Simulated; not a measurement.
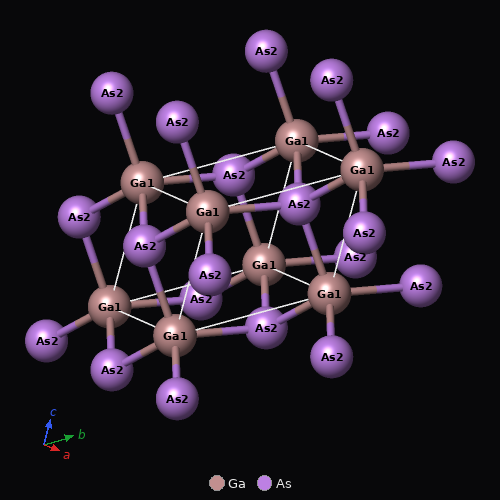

The system is GaAs (F-43m, No. 216; 2 atoms in the cell); the picture shows the reference structure. The energy is mapped over volume and the cell's shape. Coordinates scanned: (1) volume per atom; (2) length along [111] over the lengths across it, relative to the cubic cell. Nothing is relaxed (fractional coordinates fixed). Grid: 7 × 7 points. Points are written as (first, second). Energies are in meV/atom, from the lowest grid point. The band gap closes in part of the range. Theory: DFT PBEsol, scalar-relativistic, plane waves, PAW. Settings: cutoff 420 eV, k-mesh 12×12×12, gaussian smearing 0.05 eV, no spin polarisation.

Its coordinates:

```xyz
2
Lattice="0.0000 2.8293 2.8293 2.8293 0.0000 2.8293 2.8293 2.8293 0.0000" Properties=species:S:1:pos:R:3 pbc="T T T"
Ga    0.0000    0.0000    0.0000
As    4.2440    4.2440    4.2440
```

The input of one point:

```yaml
crystal:
  lattice:
    - [0.0, 2.8293070242, 2.8293070242]
    - [2.8293070242, 0.0, 2.8293070242]
    - [2.8293070242, 2.8293070242, 0.0]
  atoms:
    - { symbol: Ga, position: [0.0, 0.0, 0.0] }
    - { symbol: As, position: [0.75, 0.75, 0.75] }
basis:
  ecutwfc: 420
kpoints:
  mp_grid: { grid: [12, 12, 12] }
hamiltonian:
  xc: pbesol
  pseudopotentials: { kind: paw, paw: { folder: soft_1 } }
scf:
  occupations: { method: gaussian, width: 0.05 }
output:
  forces: true
  stress: true
  eigenvalues: true
  write_density: true
  write_potential: true
  elf: true
  volumetric_format: npy
```

Range: volume per atom from 19.02 to 26.27 Å³; length along [111] over the lengths across it, relative to the cubic cell from 0.886 to 1.128.

What will the energy surface look like?

Answer. The lowest grid point is at (22.65 Å³, 1.000). It is the only kind of minimum in the scanned range. The highest grid point, (19.02 Å³, 0.886), lies 343 meV/atom above the lowest. Round the minimum the two coordinates are nearly uncoupled.

```tsv
second ↓, first →	19.02	20.23	21.44	22.65	23.86	25.06	26.27
1.128	312	190	121	92	93	116	155
1.084	238	125	64	43	50	78	122
1.041	191	84	28	11	22	54	101
1.000	175	69	16	0	12	45	93
0.961	192	85	29	12	23	54	102
0.923	247	133	72	49	56	84	127
0.886	343	218	147	116	114	135	173
```

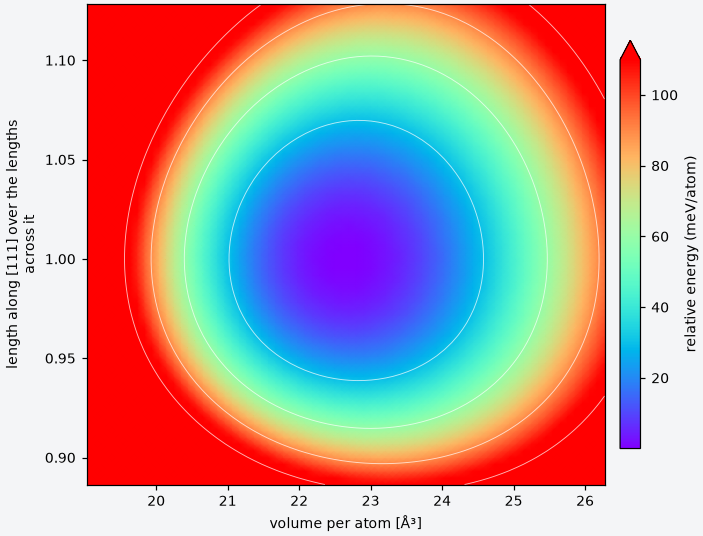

In the figure: a smooth colour map with a few white contour lines, one colour for all values above the top of the scale. Between grid points the surface is interpolated.

Each point was launched as `dft run input.yaml --threads 1 --pin off --max-ram 2048MiB --backend cpu --events-out ev --progress --plain --runs-dir out`. The whole map (49 points run) took 7.8 min on 1 thread of AMD EPYC 7R43 64-Core Processor (Zen 3), on a shared host.
